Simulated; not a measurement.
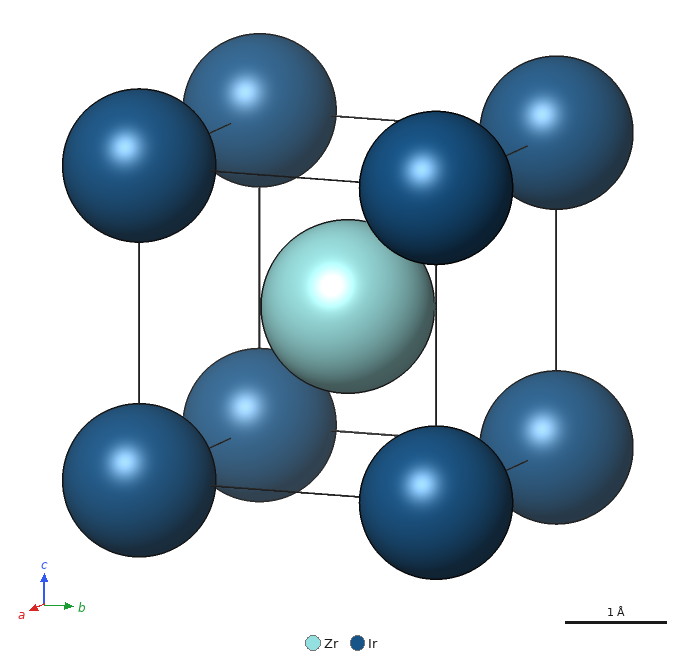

An orthographic spheres-only view of the structure, slightly off an axis. The wireframe shows the conventional unit cell.

Find the formula by counting the atoms in the cell.

Answer. ZrIr. The cell holds 1 Zr, 1 Ir, counting shared atoms by their share.

Give the crystal system and centring.

Answer. Primitive cubic.

What structure family is shown?

Answer. Caesium chloride (CsCl, B2) type.

Starting structure: a structure based on an entry of the Crystallography Open Database. The cell was then strained or its atoms displaced on purpose. The program was used for an electronic-structure calculation on it.

At this level of theory the cell isn't at rest (compressed, at 22 GPa), so its distances can differ from those at equilibrium, the more so the softer the solid.

The PBE single point behind this (2 atoms in its input) took 2.9 s of wall time on one thread of Arm Neoverse V2. The host was shared with other jobs. The program was a development build.
